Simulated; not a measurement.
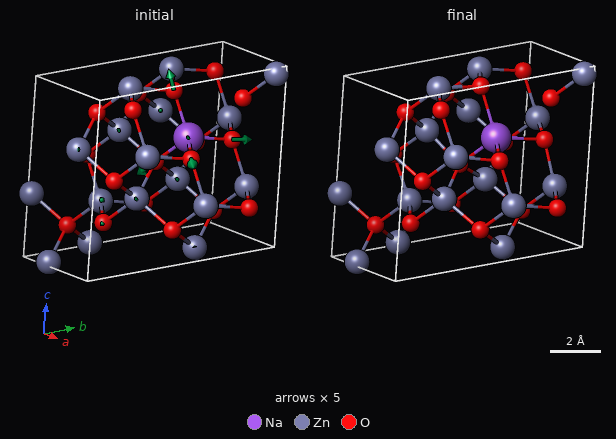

The structure of a defect cell of composition NaZn$_{17}$O$_{18}$ before (left) and after (right) a relaxation, at one scale. The green arrows give the displacements, magnified 5 times.

The picture is a ball-and-stick view of the cell of the calculation (origin shifted), seen slightly off an axis.

Computed with DFT PBE, scalar-relativistic, plane waves, PAW. Settings: plane-wave cutoff 420 eV; k-point mesh 2 × 2 × 2; occupations gaussian; smearing width 0.02 eV; mesh shifted by (0.5, 0.5, 0.5); collinear spin; atoms relaxed in a fixed cell; force threshold 0.03 eV/Å; at most 40 steps.

### What changed between the two?

An O atom moves most: 0.24 Å along [−1 −1 −1]. By element the largest moves are O 0.24 Å, Zn 0.05 Å, Na 0.03 Å. The lattice vectors keep their values. Near-neighbour distances that change, for instance: Na–O 2.007 → 2.218 Å, Na–O 1.999 → 2.198 Å, O–Zn 1.999 → 1.936 Å, O–Zn 2.007 → 2.043 Å. Bond angles that change, for instance: Na–O–Zn 108.7° → 102.8°, Na–O–Zn 110.3° → 104.6°, O–Zn–O 108.7° → 103.3°. After 5 geometry steps the energy has fallen by 0.833 eV per cell of the calculation. Largest force component: 2.2 eV/Å at the start, 0.01 eV/Å at the end. The program noted that the starting moments weren't kept. Cost: 92 s on 8 threads of Arm Neoverse V1 (shared host), peak memory 2 GiB.

Limits of the set-up: the k-point mesh may be coarse for a cell with partly filled bands; the periodic images lie only 7.8 Å apart, so the values are limited by the cell's size.
